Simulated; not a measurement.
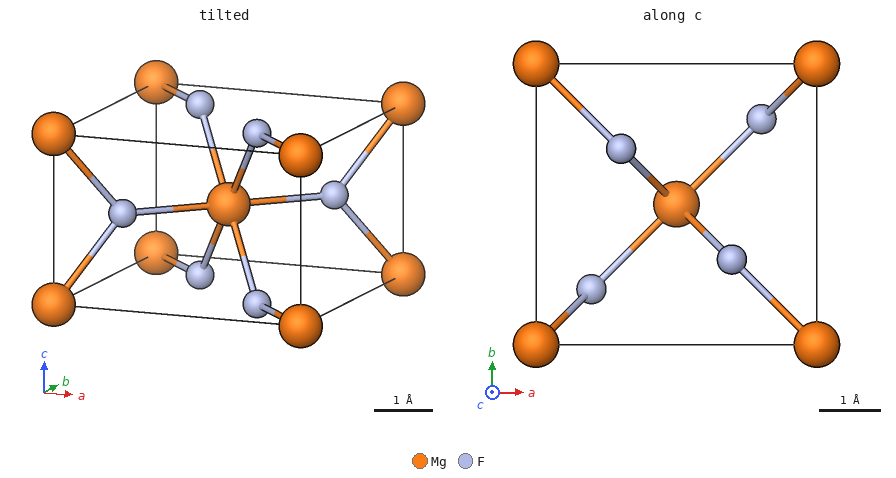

This ball-and-stick model is shown slightly off an axis and along the c axis. Thin lines show the conventional unit cell, with boundary atoms drawn in all their periodic places.

A stick is drawn for F–Mg up to 2.49 Å (cut-off distances).

Q: Read off the composition.

A: MgF₂. The cell holds 2 Mg, 4 F, counting shared atoms by their share.

Q: What are the crystal system and the lattice centring?

A: Primitive tetragonal.

Q: Identify the structure type.

A: Rutile.

Q: How many neighbours does F have, and of what kind?

A: Each F has three Mg at about 2.0 Å.

Q: How far does the bonding extend?

A: The bonds build a three-dimensional framework.

The initial geometry was a structure as deposited in the Crystallography Open Database. Earlier steps of the study may have refined or changed the cell and positions. It was run through an electronic-structure code as a DFT input.

At this level of theory the cell isn't at rest (compressed, at 6 GPa), so its distances can differ from those at equilibrium, the more so the softer the solid.

Timing: the PBE single point behind this (18 atoms in its input) took 1.6 s of wall time on 4 threads (processor not recorded). Command: `dft run input.yaml --threads 4 --pin off --max-ram 5120MiB --backend cpu --events-out ev --progress --plain --runs-dir out`. The program was a development build.
